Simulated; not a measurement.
# Nudged elastic band, with input and output: C₁₆HSi₁₆ (charge +1) (part 3 of 3)

Continued. System: C₁₆HSi₁₆ (defect cell, 33 atoms in the cell, total charge +1). Method: DFT PBE, scalar-relativistic, plane waves, PAW, no spin polarisation; cutoff 420 eV, 2×2×2 k-mesh, Gaussian smearing of 0.02 eV. The structure derives from a Materials Project entry. It belongs to a series of runs on one base structure; here: climbing-image band for the jump of H by 1.03 A.

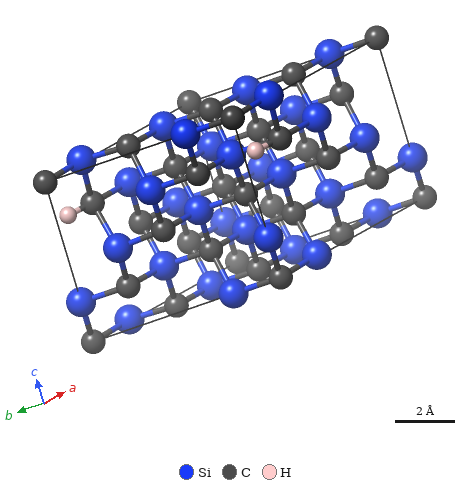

Fig. 1: The structure as given in the input (ball-and-stick view of the cell of the calculation, seen at an oblique angle).

**The last band as extended XYZ, continued**
```
33
Lattice="-4.3797 -4.3797 4.3797 4.3797 -4.3797 -4.3797 4.3797 4.3797 4.3797" Properties=species:S:1:pos:R:3:forces:R:3 image=1 energy=-14218.88345
Si    3.2807   -3.2735   -1.0875    0.0070   0.0030   0.0051
Si    5.4161   -1.0402   -1.1213   -0.0498   0.0230  -0.0228
Si    1.0923   -3.2687    1.0925    0.0197  -0.0063  -0.0140
Si    3.2840   -1.1053    1.0802    0.0074  -0.0026  -0.0153
Si    5.4751    1.1018    1.0950    0.0498  -0.0019  -0.0499
Si    3.2883   -3.2727    3.2817    0.0217  -0.0042  -0.0219
Si    1.1101   -5.4850   -1.0935    0.0154  -0.0025  -0.0078
Si    1.0978    1.1111    1.0980    0.0139  -0.0067  -0.0198
Si   -1.1018   -3.2735    3.2895   -0.0055   0.0031  -0.0076
Si    1.0873   -1.1064    3.2919    0.0313   0.0015  -0.0064
Si    3.3432    0.9388    3.2263    0.1209   0.0545  -0.1183
Si    1.1009   -1.0816   -1.0886   -0.0103  -0.0466  -0.0312
Si   -1.1014   -5.4861    1.1031    0.0057   0.0016  -0.0313
Si   -1.1007   -1.0815    5.4693    0.0311  -0.0463   0.0095
Si    1.1019    1.0781    5.4685    0.0084  -0.0282  -0.0097
Si   -1.0682   -1.0399    1.1544    0.0218   0.0219   0.0493
C     2.1845   -2.1833   -0.0043    0.0126  -0.0009   0.0007
C     4.3653    0.0152    0.0087   -0.0062   0.0110  -0.0176
C    -0.0074   -2.1869    2.1943    0.0229  -0.0087  -0.0016
C     2.1733   -0.0256    2.1791    0.0172   0.0194   0.0012
C     4.3669    2.1864    2.2032    0.0805  -0.0564  -0.0809
C     2.1888   -2.1868    4.3813    0.0367  -0.0077  -0.0370
C     0.0110   -4.4051    0.0169   -0.0014   0.0187  -0.0175
C    -0.0040   -6.5666    2.1977    0.0024  -0.0089  -0.0229
C    -2.1851   -2.1833    4.3856   -0.0009  -0.0009  -0.0124
C     0.0100    0.0123    4.3757    0.0113  -0.0108  -0.0066
C     2.2357    2.2609    4.3341   -0.1242   0.0300   0.1285
C     0.0031    0.0171    0.0068   -0.0001  -0.0309  -0.0199
C    -2.1852   -4.3676    2.1805    0.0071  -0.0107  -0.0112
C     2.1835   -4.3625    2.1872    0.0201  -0.0312   0.0001
C     4.4034   -2.1832    2.1668    0.0219  -0.0041  -0.0219
C     2.1816   -4.3644   -2.1748    0.0172   0.0116   0.0068
H     3.0145    2.6031    3.5588   -0.4057   0.1175   0.4043
33
Lattice="-4.3797 -4.3797 4.3797 4.3797 -4.3797 -4.3797 4.3797 4.3797 4.3797" Properties=species:S:1:pos:R:3:forces:R:3 image=2 energy=-14218.62448
Si    3.2815   -3.2736   -1.0913   -0.0029   0.0028  -0.0008
Si    5.4364   -1.0476   -1.1180   -0.0809   0.0728  -0.0622
Si    1.0905   -3.2657    1.0927    0.0172  -0.0012  -0.0184
Si    3.2850   -1.1064    1.0805    0.0014   0.0030  -0.0272
Si    5.4646    1.1024    1.1056    0.0367   0.0488  -0.0370
Si    3.2845   -3.2702    3.2855    0.0199   0.0001  -0.0200
Si    1.1098   -5.4860   -1.0945    0.0275   0.0030  -0.0021
Si    1.0976    1.1141    1.0998    0.0186  -0.0016  -0.0170
Si   -1.0980   -3.2737    3.2887    0.0003   0.0027   0.0023
Si    1.0815   -1.1075    3.2912    0.0323  -0.0062  -0.0041
Si    3.3156    0.9212    3.2540    0.2649   0.0285  -0.2613
Si    1.1082   -1.0684   -1.0815   -0.0667  -0.0892  -0.0664
Si   -1.1007   -5.4872    1.1088    0.0033  -0.0062  -0.0320
Si   -1.1078   -1.0684    5.4621    0.0663  -0.0887   0.0659
Si    1.1057    1.0877    5.4646    0.0069  -0.0682  -0.0074
Si   -1.0713   -1.0475    1.1340    0.0617   0.0721   0.0803
C     2.1851   -2.1830   -0.0062    0.0064   0.0046  -0.0054
C     4.3700    0.0130    0.0108    0.0046  -0.0090  -0.0245
C    -0.0103   -2.1847    2.1910    0.0126  -0.0086  -0.0022
C     2.1702   -0.0303    2.1766    0.0039   0.0048   0.0038
C     4.3442    2.2049    2.2260    0.2174  -0.1877  -0.2176
C     2.1798   -2.1846    4.3904    0.0620  -0.0105  -0.0620
C     0.0135   -4.4099    0.0200   -0.0041   0.0041  -0.0043
C    -0.0006   -6.5644    2.2007    0.0027  -0.0087  -0.0127
C    -2.1831   -2.1830    4.3851    0.0053   0.0046  -0.0061
C     0.0099    0.0154    4.3747    0.0237   0.0117  -0.0120
C     2.2665    2.2530    4.3036    0.1504   0.1782  -0.1480
C     0.0056    0.0251    0.0087    0.0093  -0.0114  -0.0186
C    -2.1842   -4.3644    2.1806    0.0126   0.0118  -0.0237
C     2.1817   -4.3546    2.1847    0.0191  -0.0117  -0.0090
C     4.3996   -2.1823    2.1706    0.0594   0.0069  -0.0593
C     2.1797   -4.3667   -2.1795    0.0242  -0.0085  -0.0040
H     3.1479    2.5682    3.4244   -1.0160   0.0571   1.0129
33
Lattice="-4.3797 -4.3797 4.3797 4.3797 -4.3797 -4.3797 4.3797 4.3797 4.3797" Properties=species:S:1:pos:R:3:forces:R:3 image=3 energy=-14218.41906
Si    3.2851   -3.2737   -1.0946   -0.0003   0.0026  -0.0002
Si    5.4504   -1.0575   -1.1133    0.0006  -0.0040   0.0001
Si    1.0916   -3.2652    1.0916    0.0002   0.0031   0.0002
Si    3.2882   -1.1070    1.0806    0.0003  -0.0032  -0.0003
Si    5.4628    1.0963    1.1075    0.0004   0.0024  -0.0007
Si    3.2850   -3.2699    3.2850    0.0000   0.0033   0.0000
Si    1.1098   -5.4867   -1.0977    0.0007  -0.0033  -0.0010
Si    1.0987    1.1145    1.0987    0.0001   0.0027   0.0001
Si   -1.0946   -3.2737    3.2851   -0.0002   0.0026  -0.0003
Si    1.0806   -1.1070    3.2882   -0.0003  -0.0032   0.0003
Si    3.2849    0.9179    3.2849    0.0017   0.0004   0.0017
Si    1.1199   -1.0574   -1.0760   -0.0012  -0.0044  -0.0003
Si   -1.0977   -5.4867    1.1098   -0.0010  -0.0033   0.0007
Si   -1.1133   -1.0575    5.4504    0.0001  -0.0040   0.0006
Si    1.1075    1.0963    5.4628   -0.0007   0.0024   0.0004
Si   -1.0760   -1.0574    1.1199   -0.0003  -0.0044  -0.0012
C     2.1879   -2.1837   -0.0085    0.0003  -0.0002   0.0005
C     4.3727    0.0143    0.0105   -0.0006   0.0009   0.0003
C    -0.0085   -2.1837    2.1879    0.0005  -0.0002   0.0003
C     2.1728   -0.0309    2.1728   -0.0003   0.0011  -0.0003
C     4.3190    2.2299    2.2511    0.0016   0.0008  -0.0008
C     2.1748   -2.1832    4.3954   -0.0002   0.0006   0.0003
C     0.0174   -4.4104    0.0174    0.0000   0.0003   0.0000
C     0.0026   -6.5633    2.1989    0.0001  -0.0003  -0.0005
C    -2.1808   -2.1836    4.3823   -0.0005  -0.0003   0.0001
C     0.0105    0.0143    4.3727    0.0003   0.0009  -0.0006
C     2.2511    2.2299    4.3190   -0.0008   0.0008   0.0016
C     0.0075    0.0263    0.0075   -0.0002  -0.0005  -0.0002
C    -2.1822   -4.3654    2.1800    0.0011   0.0012  -0.0004
C     2.1828   -4.3534    2.1828    0.0006  -0.0008   0.0006
C     4.3954   -2.1832    2.1748    0.0003   0.0006  -0.0002
C     2.1800   -4.3654   -2.1822   -0.0004   0.0012   0.0011
H     3.2861    2.5611    3.2861   -0.0016   0.0039  -0.0016
33
Lattice="-4.3797 -4.3797 4.3797 4.3797 -4.3797 -4.3797 4.3797 4.3797 4.3797" Properties=species:S:1:pos:R:3:forces:R:3 image=4 energy=-14218.62448
Si    3.2887   -3.2737   -1.0980    0.0023   0.0027   0.0003
Si    5.4621   -1.0684   -1.1078    0.0659  -0.0887   0.0663
Si    1.0927   -3.2657    1.0905   -0.0184  -0.0012   0.0172
Si    3.2912   -1.1075    1.0815   -0.0041  -0.0062   0.0323
Si    5.4646    1.0877    1.1057   -0.0074  -0.0682   0.0069
Si    3.2855   -3.2702    3.2845   -0.0200   0.0001   0.0199
Si    1.1088   -5.4872   -1.1007   -0.0320  -0.0062   0.0033
Si    1.0998    1.1141    1.0976   -0.0170  -0.0016   0.0186
Si   -1.0913   -3.2736    3.2815   -0.0008   0.0028  -0.0029
Si    1.0805   -1.1064    3.2850   -0.0272   0.0030   0.0014
Si    3.2540    0.9212    3.3156   -0.2613   0.0285   0.2649
Si    1.1340   -1.0475   -1.0713    0.0803   0.0721   0.0617
Si   -1.0945   -5.4860    1.1098   -0.0021   0.0030   0.0275
Si   -1.1180   -1.0476    5.4364   -0.0622   0.0728  -0.0809
Si    1.1056    1.1024    5.4646   -0.0370   0.0488   0.0367
Si   -1.0815   -1.0684    1.1082   -0.0664  -0.0892  -0.0667
C     2.1910   -2.1847   -0.0103   -0.0022  -0.0086   0.0126
C     4.3747    0.0154    0.0099   -0.0120   0.0117   0.0237
C    -0.0062   -2.1830    2.1851   -0.0054   0.0046   0.0064
C     2.1766   -0.0303    2.1702    0.0038   0.0048   0.0039
C     4.3036    2.2530    2.2665   -0.1480   0.1782   0.1504
C     2.1706   -2.1823    4.3996   -0.0593   0.0069   0.0594
C     0.0200   -4.4099    0.0135   -0.0043   0.0041  -0.0041
C     0.0053   -6.5627    2.1966   -0.0061   0.0046   0.0053
C    -2.1790   -2.1847    4.3791   -0.0127  -0.0087   0.0027
C     0.0108    0.0130    4.3700   -0.0245  -0.0090   0.0046
C     2.2260    2.2049    4.3442   -0.2176  -0.1877   0.2174
C     0.0087    0.0251    0.0056   -0.0186  -0.0114   0.0093
C    -2.1795   -4.3667    2.1797   -0.0040  -0.0085   0.0242
C     2.1847   -4.3546    2.1817   -0.0090  -0.0117   0.0191
C     4.3904   -2.1846    2.1798   -0.0620  -0.0105   0.0620
C     2.1806   -4.3644   -2.1842   -0.0237   0.0118   0.0126
H     3.4244    2.5682    3.1479    1.0129   0.0571  -1.0160
33
Lattice="-4.3797 -4.3797 4.3797 4.3797 -4.3797 -4.3797 4.3797 4.3797 4.3797" Properties=species:S:1:pos:R:3:forces:R:3 image=5 energy=-14218.88345
Si    3.2895   -3.2735   -1.1018   -0.0076   0.0031  -0.0055
Si    5.4693   -1.0815   -1.1007    0.0095  -0.0463   0.0311
Si    1.0925   -3.2687    1.0923   -0.0140  -0.0063   0.0197
Si    3.2919   -1.1064    1.0873   -0.0064   0.0015   0.0313
Si    5.4685    1.0781    1.1019   -0.0097  -0.0282   0.0084
Si    3.2817   -3.2727    3.2883   -0.0219  -0.0042   0.0217
Si    1.1031   -5.4861   -1.1014   -0.0313   0.0016   0.0057
Si    1.0980    1.1111    1.0978   -0.0198  -0.0067   0.0139
Si   -1.0875   -3.2735    3.2807    0.0051   0.0030   0.0070
Si    1.0802   -1.1053    3.2840   -0.0153  -0.0026   0.0074
Si    3.2263    0.9388    3.3432   -0.1183   0.0545   0.1209
Si    1.1544   -1.0399   -1.0682    0.0493   0.0219   0.0218
Si   -1.0935   -5.4850    1.1101   -0.0078  -0.0025   0.0154
Si   -1.1213   -1.0402    5.4161   -0.0228   0.0230  -0.0498
Si    1.0950    1.1018    5.4751   -0.0499  -0.0019   0.0498
Si   -1.0886   -1.0816    1.1009   -0.0312  -0.0466  -0.0103
C     2.1943   -2.1869   -0.0074   -0.0016  -0.0087   0.0229
C     4.3757    0.0123    0.0100   -0.0066  -0.0108   0.0113
C    -0.0043   -2.1833    2.1845    0.0007  -0.0009   0.0126
C     2.1791   -0.0256    2.1733    0.0012   0.0194   0.0172
C     4.3341    2.2609    2.2357    0.1285   0.0300  -0.1242
C     2.1668   -2.1832    4.4034   -0.0219  -0.0041   0.0219
C     0.0169   -4.4051    0.0110   -0.0175   0.0187  -0.0014
C     0.0059   -6.5630    2.1947   -0.0124  -0.0009  -0.0009
C    -2.1820   -2.1869    4.3757   -0.0229  -0.0089   0.0024
C     0.0087    0.0152    4.3653   -0.0176   0.0110  -0.0062
C     2.2032    2.1864    4.3669   -0.0809  -0.0564   0.0805
C     0.0068    0.0171    0.0031   -0.0199  -0.0309  -0.0001
C    -2.1748   -4.3644    2.1816    0.0068   0.0116   0.0172
C     2.1872   -4.3625    2.1835    0.0001  -0.0312   0.0201
C     4.3813   -2.1868    2.1888   -0.0370  -0.0077   0.0367
C     2.1805   -4.3676   -2.1852   -0.0112  -0.0107   0.0071
H     3.5588    2.6031    3.0145    0.4043   0.1175  -0.4057
33
Lattice="-4.3797 -4.3797 4.3797 4.3797 -4.3797 -4.3797 4.3797 4.3797 4.3797" Properties=species:S:1:pos:R:3:forces:R:3 image=6 energy=-14218.92856
Si    3.2887   -3.2779   -1.1033    0.0000  -0.0001   0.0006
Si    5.4684   -1.0941   -1.0966   -0.0002  -0.0008  -0.0016
Si    1.0910   -3.2781    1.0962   -0.0004   0.0004  -0.0012
Si    3.2909   -1.1052    1.0977   -0.0004  -0.0004  -0.0003
Si    5.4820    1.0714    1.0889   -0.0040   0.0050   0.0048
Si    3.2812   -3.2814    3.2884    0.0010  -0.0007  -0.0010
Si    1.0923   -5.4850   -1.1009    0.0004  -0.0001   0.0004
Si    1.0936    1.1017    1.0989    0.0008   0.0003   0.0002
Si   -1.0862   -3.2774    3.2816   -0.0005  -0.0001  -0.0002
Si    1.0854   -1.1048    3.2826   -0.0015  -0.0004  -0.0005
Si    3.2335    0.9807    3.3350   -0.0008   0.0009   0.0014
Si    1.1773   -1.0475   -1.0622    0.0011  -0.0006   0.0002
Si   -1.0922   -5.4843    1.1043    0.0006  -0.0003   0.0016
Si   -1.1277   -1.0485    5.3944    0.0000  -0.0002  -0.0007
Si    1.0887    1.0964    5.4809   -0.0002  -0.0007   0.0003
Si   -1.0929   -1.0945    1.1016    0.0017  -0.0008   0.0001
C     2.1997   -2.1951    0.0018    0.0005   0.0002   0.0009
C     4.3752    0.0073    0.0115    0.0006   0.0003   0.0009
C    -0.0015   -2.1880    2.1883   -0.0003   0.0007   0.0004
C     2.1817   -0.0187    2.1801   -0.0006  -0.0010  -0.0006
C     4.3557    2.2407    2.2128    0.0027  -0.0007  -0.0034
C     2.1720   -2.1884    4.3980   -0.0009  -0.0002   0.0010
C     0.0096   -4.3979    0.0075    0.0000  -0.0011   0.0003
C     0.0017   -6.5676    2.1916   -0.0002   0.0007   0.0003
C    -2.1918   -2.1950    4.3701   -0.0014  -0.0004  -0.0006
C     0.0071    0.0113    4.3630   -0.0004  -0.0004  -0.0016
C     2.1933    2.1812    4.3763   -0.0003  -0.0009   0.0001
C     0.0062    0.0004   -0.0003    0.0014   0.0005   0.0001
C    -2.1724   -4.3680    2.1825    0.0014  -0.0003   0.0004
C     2.1899   -4.3791    2.1840   -0.0004   0.0006  -0.0011
C     4.3757   -2.1926    2.1939    0.0001  -0.0008   0.0001
C     2.1793   -4.3730   -2.1850   -0.0008   0.0004  -0.0009
H     3.6553    2.7460    2.9284    0.0010   0.0010  -0.0004
```

**Results in brief**

| quantity | value |
| --- | --- |
| outcome | converged |
| highest image above the start | 0.509 eV |
| highest image above the end | 0.509 eV |
| electrons treated | 128 |
| wall time | 3.2 min (CPU time 8.3 min) |
| peak memory | 1.7 GiB |

**Remarks**

Whether the highest image is a saddle point, and of what order, was not checked.

Hardware: 4 threads of Arm Neoverse V1. The host was shared, and the program was a development build.
